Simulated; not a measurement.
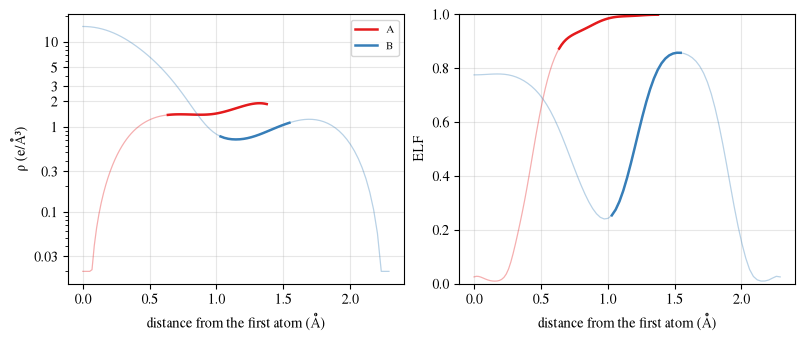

The picture shows: HRh₁₆S (slab). Valence charge density (pseudo) and ELF along straight lines between neighbouring atoms. Thin, pale parts lie inside the atomic spheres.

Relaxed with some atoms or directions held in place (force components of up to 0.6 eV/Å remain); computed without spin polarisation.

These are results of DFT PBE, scalar-relativistic, plane waves, PAW, not measurements.

The density is the valence pseudo-density of a PAW calculation; it isn't the true density close to the nuclei.

**Which curve belongs to which contact (Rh–S and S–H)? The first atom named is at distance zero.**

Curve A: S–H (1.38 Å): ρ at the midpoint is about 1.4 e/Å³; the ELF climbs to about 1 towards the hydrogen, as it does in any bond to H: a covalent bond by its length. Curve B: Rh–S (2.29 Å): the density is about 0.71 e/Å³ at the midpoint; the ELF peaks at about 0.85 in the valence shell of S, 0.8 Å from its nucleus, and is about 0.40 at the midpoint.

Cost: the PBE relaxation behind this (18 atoms in its input) took 19 min (wall time) on 4 threads of Intel Xeon Platinum 8259CL (Skylake/Cascade Lake), with a peak memory of 3.7 GiB. The host was shared, and the program was a development build.
